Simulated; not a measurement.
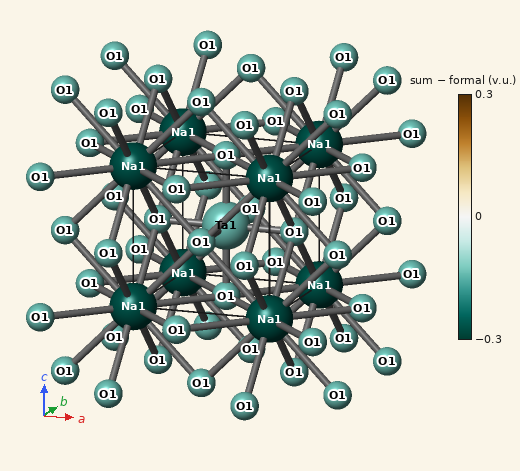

Atoms of NaTaO$_{3}$ (Pm-3m) coloured by their computed bond-valence sum less the size of their formal valence (view slightly off an axis).

Bond valence s = exp((R0 − d)/b), R0 fitted to published crystal structures with b = 0.37 Å; R0 in Å: Na+–O 1.774; Ta5+–O 1.909.

Origin of the cell: a calculation's input that goes back to an entry of the Crystallography Open Database (an earlier step may have relaxed or displaced it).

```
Na Ta O
1.0
     3.97689    0.00000    0.00000
     0.00000    3.97689    0.00000
     0.00000    0.00000    3.97689
Na Ta O
1 1 3
Direct
  0.00000 0.00000 0.00000
  0.50000 0.50000 0.50000
  0.50000 0.50000 0.00000
  0.00000 0.50000 0.50000
  0.50000 0.00000 0.50000
```

Site labels: Na1 at 0.000, 0.000, 0.000; Ta1 at 0.500, 0.500, 0.500; O1 at 0.500, 0.500, 0.000.

### Which site departs most from its formal valence?

Na1, whose sum is 0.73 against 1: it is underbonded, its bonds being long for the ion.

### Give the sums of all sites.

```
site              x, y, z  formal valence  bond-valence sum  difference
 Na1  0.000, 0.000, 0.000              +1              0.73       -0.27
 Ta1  0.500, 0.500, 0.500              +5              4.87       -0.13
  O1  0.500, 0.500, 0.000              −2              1.87       -0.13
```

### Is the structure strained by this measure?

The global instability index (root mean square of the differences over all atoms) is 0.17 v.u.: moderate strain, common in real structures. The cell was not relaxed for this table, and a volume that is off by a few per cent shifts all sums together.

Timing: the PBE single point behind this (5 atoms in its input) needed 63 s of wall time on one thread of Arm Neoverse V1. The command was `dft run input.yaml --threads 1 --pin off --max-ram 2560MiB --backend cpu --events-out ev --progress --plain --runs-dir out`. The host was shared, so the time is rough. The program was a development build.
